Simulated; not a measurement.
**Sr$_{2}$SnO$_{4}$: density, localisation and related maps**

Input file:

```
crystal:
  lattice:
    - [-2.0565436184, 2.0565436184, 6.3267224962]
    - [2.0565436184, -2.0565436184, 6.3267224962]
    - [2.0565436184, 2.0565436184, -6.3267224962]
  atoms:
    - { symbol: Sr, position: [0.353631412, 0.353631412, 0.0] }
    - { symbol: Sr, position: [0.646368588, 0.646368588, 0.0] }
    - { symbol: Sn, position: [0.0, 0.0, 0.0] }
    - { symbol: O, position: [0.1642255666, 0.1642255666, 0.0] }
    - { symbol: O, position: [0.8357744334, 0.8357744334, 0.0] }
    - { symbol: O, position: [0.0, 0.5, 0.5] }
    - { symbol: O, position: [0.5, 0.0, 0.5] }
basis:
  ecutwfc: 420
kpoints:
  mp_grid: { grid: [8, 8, 8] }
hamiltonian:
  xc: pbe
scf:
  occupations: { method: gaussian, width: 0.02 }
output:
  forces: true
  stress: true
  eigenvalues: true
  write_density: true
  write_potential: true
  elf: true
  volumetric_format: npy
relax:
  adjacent_minimum: "off"
  f_tol: 0.005
  max_steps: 80
  cell: { stress_tol: 0.05 }
```

Launched as:

```sh
dft run input.yaml --threads 4 --pin off --max-ram 9216MiB --backend cpu --events-out ev --progress --plain --runs-dir out
```

Below, planes, directions and counts refer to the conventional cell (a = 4.11 Å, b = 4.11 Å, c = 12.66 Å, α = 90.00°, β = 90.00°, γ = 90.00°).

The fields are those of the relaxed geometry.

Space group I4/mmm.

Level of theory: DFT PBE, scalar-relativistic, plane waves, PAW.

The density is the valence pseudo-density of a PAW calculation; it isn't the true density close to the nuclei.

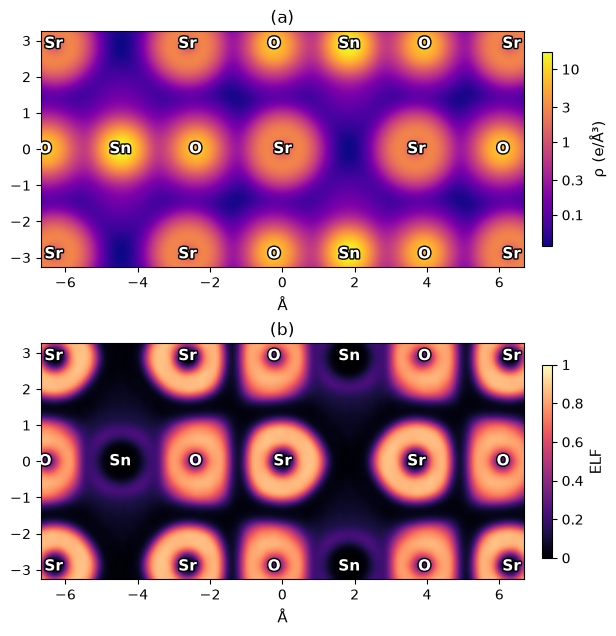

Figure 1. (a) valence pseudo-density; (b) electron localisation function on the (110) plane of the conventional cell.

### What do the fields say about this system?

- The section cuts through Sr, Sn and O sites.
- Sn–O (2.08 Å): ρ at the midpoint is about 0.66 e/Å³; the ELF peaks at about 0.80 in the valence shell of O, 0.6 Å from its nucleus, and is about 0.25 at the midpoint (no shared electron pair shows on this line).
- Sr–O (2.40 Å): the density is about 0.32 e/Å³ at the midpoint; the ELF peaks at about 0.80 in the valence shell of O, 0.6 Å from its nucleus, and drops to about 0.10 between the two atoms: a largely ionic contact.
- Between the atoms the lowest density in this plane is 0.04 e/Å³.
- The features right at Sr lie inside the PAW spheres, where the map follows smoothed inner orbitals and isn't to be read closely.

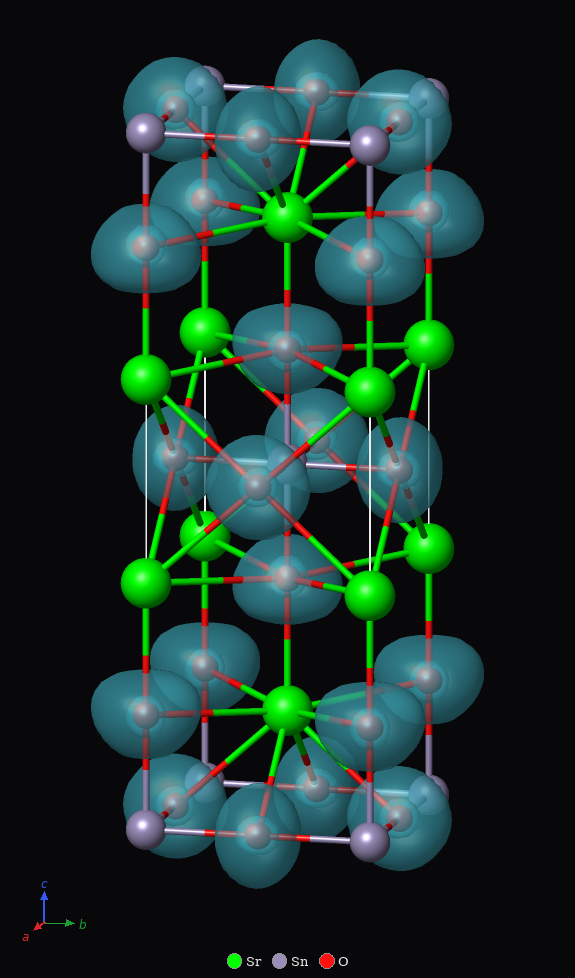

Figure 2. Isosurface of the ELF at 0.7 (cyan), seen slightly off an axis. Only the valence region is drawn (cores and ρ < 0.01 e/Å³ removed). Sticks mark near contacts.

### Where are the electrons localised?

At this value the surface marks out eight regions wrapped around O (the valence shell of each), counted in one cell of 14 atoms. Regions shared between cells count once. Along the contacts the grid gives the following. Sn–O (2.06 Å): the ELF peaks at about 0.80 in the valence shell of O, 0.6 Å from its nucleus, and is about 0.20 at the midpoint; no shared electron pair shows on this line.

### Metal or insulator at this level of theory?

It is gapped, with a Kohn–Sham gap of 2.6 eV at the computed k-points, an upper bound to the gap of this method.

Run time: a run of the PBE cell relaxation behind this (7 atoms in its input) took 30 s on 4 threads of Arm Neoverse V1, with a peak memory of 0.56 GiB. The host was shared, and the program was a development build.
